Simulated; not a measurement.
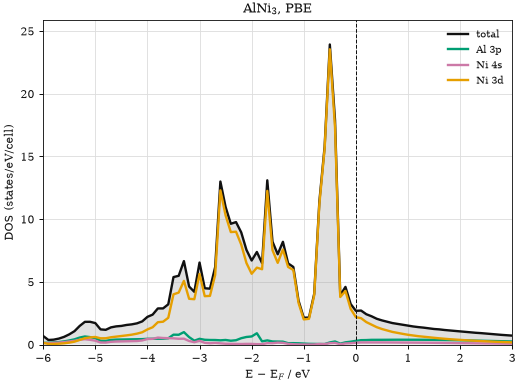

Density of states of AlNi$_{3}$, space group Fm-3m (No. 225), 4 atoms in the cell. Computed with an electronic-structure code: DFT PBE, scalar-relativistic, plane waves, PAW, no spin polarisation, 14×14×14 k mesh. Energies are counted from the Fermi level. The partial curves are projected on Löwdin-orthogonalised atomic shells.

It is a metal. The density of states at the Fermi level is about 3.1 per eV and cell (mean within 0.25 eV), or 0.78 per atom. By projected weight, the states within 0.3 eV of the Fermi level are Ni 3d (90 %). Over the range shown, the centre of the Ni 3d weight lies 1.6 eV below the Fermi level, and about 90 % of the shell is filled. The tallest peak in the window is at −0.5 eV; by projected weight it is Ni 3d almost alone.

The run has no spin polarisation, so a magnetic state may lie lower.

A run of the PBE single point behind this (4 atoms in its input) took 2 min of wall time on one thread of Intel Xeon at 2.5 GHz (Skylake/Cascade Lake), with a peak memory of 0.55 GiB. The host was shared, so the time is rough. The program was a development build.
